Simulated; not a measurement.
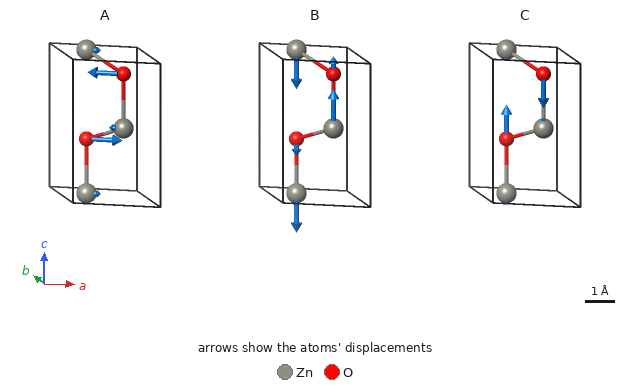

Three optical modes of a crystal of ZnO relaxed at 15 GPa at the zone centre, in no order (one member of each degenerate set). Displacements are drawn as blue arrows; their common scale and sign are arbitrary. A ball-and-stick model of the cell of the calculation, seen slightly off an axis.

Theory: DFT PBE, scalar-relativistic, plane waves, PAW. (plane-wave cutoff 420 eV; k-point mesh 12 × 12 × 6; occupations fixed; target pressure 15 GPa; no spin polarisation)

Frequencies are those without the non-analytic (LO–TO) term.

Order them from the lowest to the highest frequency (imaginary ones first).

Answer. B (265 cm⁻¹), A (472 cm⁻¹), C (577 cm⁻¹). B, B₁: All motion is along c; atoms of one kind move against one another, with no net shift of any sublattice; the kinetic energy is shared as Zn 97 %, O 3 %. A, E₂: All motion is along a; atoms of one kind move against one another, with no net shift of any sublattice; it stretches short O–Zn bonds (1.94 Å); the kinetic energy is shared as O 84 %, Zn 16 %. C, B₁: All motion is along c; atoms of one kind move against one another, with no net shift of any sublattice; it stretches short O–Zn bonds (1.94 Å); the kinetic energy is shared as O 97 %, Zn 3 %.

Cost: the PBE phonon run behind this took 3.7 min of wall time on one thread of Intel Xeon Platinum 8488C (Sapphire Rapids), with a peak memory of 1.7 GiB. Command: `dft run input.yaml --threads 1 --pin off --max-ram 3072MiB --backend cpu --events-out ev --progress --plain --runs-dir out`. The host was shared, and the program was a development build.
